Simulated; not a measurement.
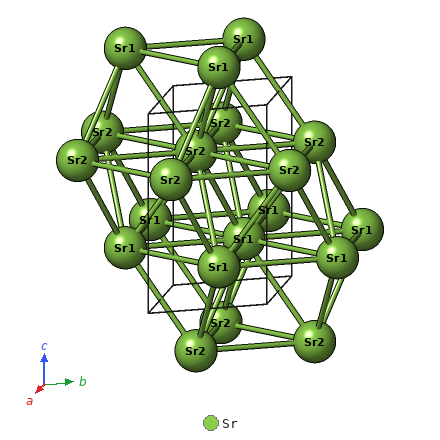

The system is Sr (P6_3/mmc, No. 194; 2 atoms in the cell); the picture shows the reference structure. The energy is mapped over volume and the cell's shape. Coordinates scanned: (1) volume per atom; (2) c/a of the conventional cell. Nothing is relaxed (symmetry fixes all fractional coordinates). Grid: 7 × 7 points. Points are written as (first, second). All energies are given in meV/atom relative to the lowest grid point. Level of theory: DFT PBEsol, scalar-relativistic, plane waves, PAW. Settings: cutoff 420 eV, k-mesh 15×15×8 in the order of the run's cell vectors, gaussian smearing 0.15 eV, no spin polarisation.

Its coordinates:

```
CELL_PARAMETERS angstrom
4.19454 0.00000 0.00000
-2.09727 3.63258 0.00000
0.00000 0.00000 6.87853
ATOMIC_POSITIONS crystal
Sr 0.33333 0.66667 0.25000
Sr 0.66667 0.33333 0.75000
```

The input of one point:

```yaml
crystal:
  lattice:
    - [4.194536688, 0.0, 0.0]
    - [-2.097268344, 3.6325753289, 0.0]
    - [0.0, 0.0, 6.8785266096]
  atoms:
    - { symbol: Sr, position: [0.3333333333, 0.6666666667, 0.25] }
    - { symbol: Sr, position: [0.6666666667, 0.3333333333, 0.75] }
basis:
  ecutwfc: 420
kpoints:
  mp_grid: { grid: [15, 15, 8] }
hamiltonian:
  xc: pbesol
  pseudopotentials: { kind: paw }
scf:
  occupations: { method: gaussian, width: 0.15 }
output:
  forces: true
  stress: true
  eigenvalues: true
```

Range: volume per atom from 46.1 to 58.7 Å³; c/a of the conventional cell from 1.514 to 1.777.

Q: What will the energy surface look like?

A: The lowest grid point is at (52.4 Å³, 1.640). No other kind of well shows on this grid. The highest grid point, (46.1 Å³, 1.514), lies 53.2 meV/atom above the lowest. Round the minimum the two coordinates are nearly uncoupled.

```
c/a of the conventional cell ↓, volume per atom →  46.1  48.2  50.3  52.4  54.5  56.6  58.7
                                            1.777  52.0  32.2  20.8  16.9  19.3  27.1  39.6
                                            1.730  40.8  21.5  10.7   7.2  10.1  18.4  31.3
                                            1.684  34.5  15.4   4.9   1.7   4.8  13.3  26.4
                                            1.640  32.9  13.7   3.1   0.0   3.2  11.7  24.9
                                            1.597  35.8  16.1   5.3   1.9   4.9  13.3  26.3
                                            1.554  42.8  22.5  11.0   7.2   9.8  17.9  30.6
                                            1.514  53.2  32.2  20.1  15.7  17.8  25.4  37.7
```

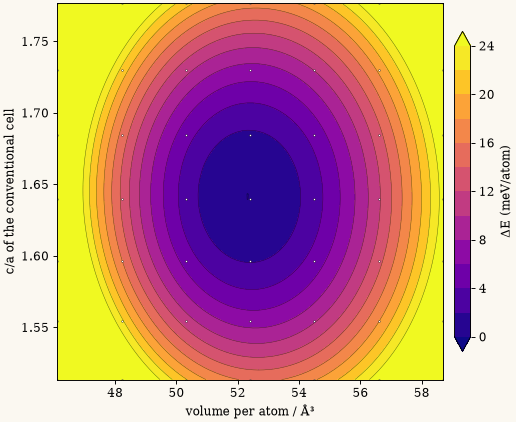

Drawn: filled contours, dots at the grid points, one colour for all values above the top of the scale. Between grid points the surface is interpolated.

Each point was launched as `dft run input.yaml --threads 1 --pin off --max-ram 2048MiB --backend cpu --events-out ev --progress --plain --runs-dir out`. Time for the 49 points that were run: 15 min on 1 thread of Arm Neoverse N1, with other jobs on the host.
